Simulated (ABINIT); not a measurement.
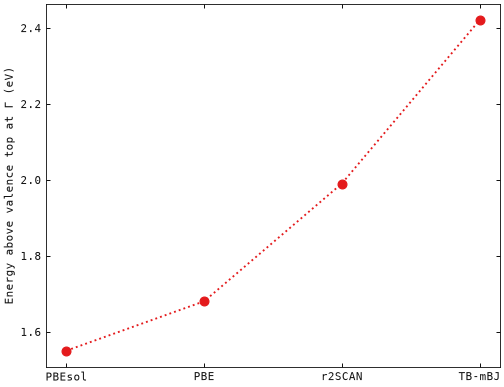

Lowest conduction level at Γ, counted from the valence-band top at Γ, by several methods on one cell of AlGaP2, space group P-4m2, 4 atoms in the cell; a = 3.865 Å, c = 5.456 Å (tetragonal axes). All runs are without spin-orbit coupling and carry no moments. The smallest gap lies off these points.

Question: How do the methods rank at Γ?

Answer: From low to high: PBEsol 1.55, PBE 1.68, r2SCAN 1.99, TB-mBJ 2.42 eV.

| method | program | Γ (eV) |
| --- | --- | --- |
| PBEsol | ABINIT | 1.55 |
| PBE | ABINIT | 1.68 |
| r2SCAN | ABINIT | 1.99 |
| TB-mBJ | ABINIT | 2.42 |

Settings. PBEsol: JTH PAW PBE v2.0, 7×7×5 k mesh, 544 eV cutoff, Fermi-Dirac smearing of 0.05 eV (ABINIT). PBE: JTH PAW PBE v2.0, 7×7×5 k mesh, 544 eV cutoff, Fermi-Dirac smearing of 0.05 eV (ABINIT 10.8.3 (patched build)). r2SCAN: JTH PAW PBE v2.0, 7×7×5 k mesh, 653 eV cutoff, Fermi-Dirac smearing of 0.05 eV (ABINIT). TB-mBJ: JTH PAW LDA v2.0, 5×5×4 k mesh, 653 eV cutoff, Fermi-Dirac smearing of 0.05 eV (ABINIT).

These are four of the 5 methods that were run on this cell. The cell comes from a database of computed structures, and whether it is the stable form of this composition wasn't checked. PBEsol, r2SCAN and TB-mBJ: the PAW data sets were made with another functional. LDA, GGA and most meta-GGA functionals understate gaps. TB-mBJ: the constant c of TB-mBJ comes from the pseudo density here, which moves gaps by up to 0.3 eV between sets of potentials. Over all k points computed the smallest gap is 1.47 eV in PBEsol, 1.63 eV in PBE (mesh alone), 1.91 eV in r2SCAN and 2.37 eV in TB-mBJ, and a mesh with an odd division can miss a smaller one.

Wall times with 4 atoms in the input: PBE single point, 43 s; PBEsol band structure, 79 s; r2SCAN band structure, 4.5 min; TB-mBJ band structure, 8.8 min. They ran on one thread of various Arm Neoverse and Intel Xeon processors. Launch command: `abinit run.abi > log 2>&1`. Each time covers all that its run computed. The hosts were shared, so the times are rough.
